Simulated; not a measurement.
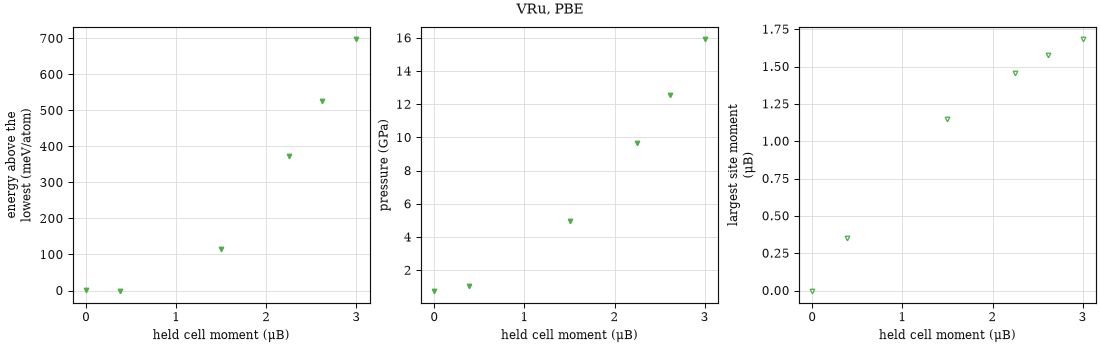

The picture above shows the energy above the lowest, pressure and largest site moment against held cell moment for VRu, space group P4/mmm (No. 123).

The given structure:
```yaml
crystal:
  lattice:
    - [2.96000, 0.00000, 0.00000]
    - [0.00000, 2.96000, 0.00000]
    - [0.00000, 0.00000, 3.09000]
  atoms:
    - { symbol: V, position: [0.50000, 0.50000, 0.50000] }
    - { symbol: Ru, position: [0.00000, 0.00000, 0.00000] }
```

Calculation: fixed-spin-moment curve at fixed atoms: the total collinear moment of the cell is held, energies count from the lowest point of the curve, pressure is positive in compression; plane-wave DFT of a periodic cell. Level: PBE, collinear spin.

- cell charge: 0 e
- exact exchange fraction: 0
- potentials: PAW default
- wave cutoff: 420 eV
- k mesh: 14x14x14
- occupation rule: Gaussian
- occupation width: 0.1 eV

The points at held cell moment 0.75 μB, 1.12 μB and 1.88 μB are left out of the plot. What values does the calculation give there?

```tsv
held cell moment (μB)	energy above the lowest (meV/atom)	pressure (GPa)	largest site moment (μB)
0.75	1	1.9	0.678
1.12	31	3.3	0.938
1.88	237	7.1	1.319
```

Limits of the calculation: one run started without moments.

Timing: 9 timed runs behind this (PBE single point; inputs of 2 atoms) needed 11 to 31 s of wall time each (median 25 s), on one thread of Arm Neoverse V1. Launch command: `dft run input.yaml --threads 1 --pin off --max-ram 2560MiB --backend cpu --events-out ev --progress --plain --runs-dir out`. The hosts were shared with other jobs. The program was a development build.
